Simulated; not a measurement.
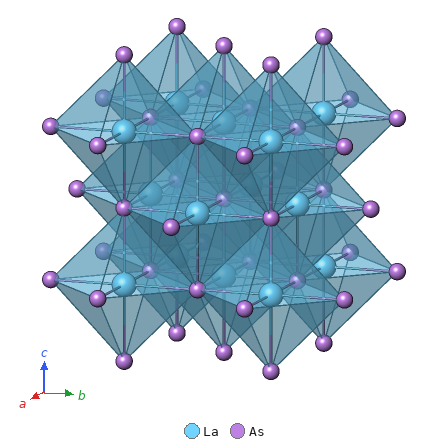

System: LaAs, space group Fm-3m (No. 225). The picture shows the conventional cell.

The given structure:
```yaml
crystal:
  lattice:
    - [0.00000, 3.06250, 3.06250]
    - [3.06250, 0.00000, 3.06250]
    - [3.06250, 3.06250, 0.00000]
  atoms:
    - { symbol: La, position: [0.00000, 0.00000, 0.00000] }
    - { symbol: As, position: [0.50000, 0.50000, 0.50000] }
```

Method: periodic Kohn-Sham DFT of a crystal at fixed atoms, scaled to the stated factor times the given cell; pressure positive in compression, energy less spherical unpolarised free atoms. Level: PBE.

method all-electron LAPW; relativity scalar; k mesh 12×12×12; occupations Fermi–Dirac; smearing width 0.03 eV; basis error target 0.25 (meV/atom); nucleus Gaussian.

V(given) is 28.72 Å³/atom.

Describe the result: the energy less free atoms and pressure against V/V(given). The V/V(given) takes the values 0.96, 0.98, 1.00, 1.02, 1.04.

The energy less free atoms falls from −6.2877 eV/atom at V/V(given) 0.96 to −6.3232 eV/atom at 1.04. The pressure falls from 5.683 GPa at V/V(given) 0.96 to −0.331 GPa at 1.04, and changes sign near 1.03. The volume at zero pressure from a fit of the pressures is 29.7 Å³/atom. The bulk modulus from that fit is 64.6 GPa.

| V/V(given) | energy less free atoms (eV/atom) | pressure (GPa) |
| --- | --- | --- |
| 0.96 | −6.2877 | 5.683 |
| 0.98 | −6.3050 | 3.947 |
| 1.00 | −6.3162 | 2.375 |
| 1.02 | −6.3222 | 0.954 |
| 1.04 | −6.3232 | −0.331 |

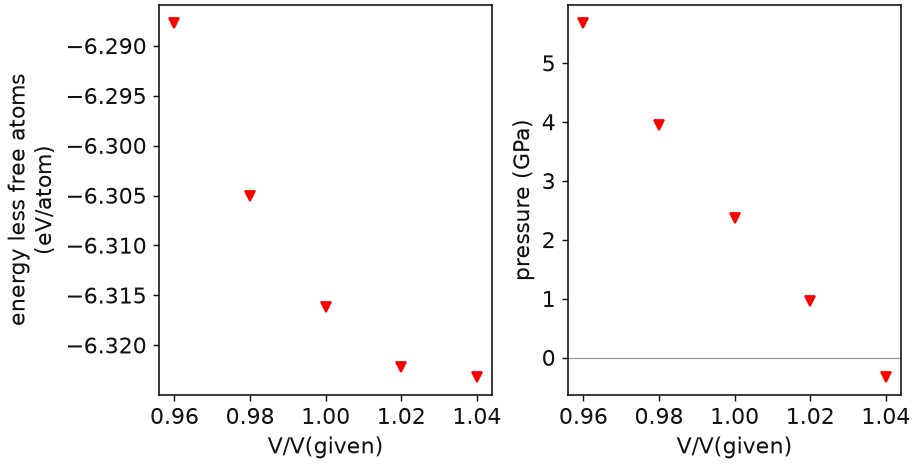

Note: no spin-orbit coupling on heavy atoms.

Timing: 5 timed runs behind this (inputs of 2 atoms) took 14 to 29 s of wall time each (median 17 s), on one thread (processor not recorded). The program was a development build.
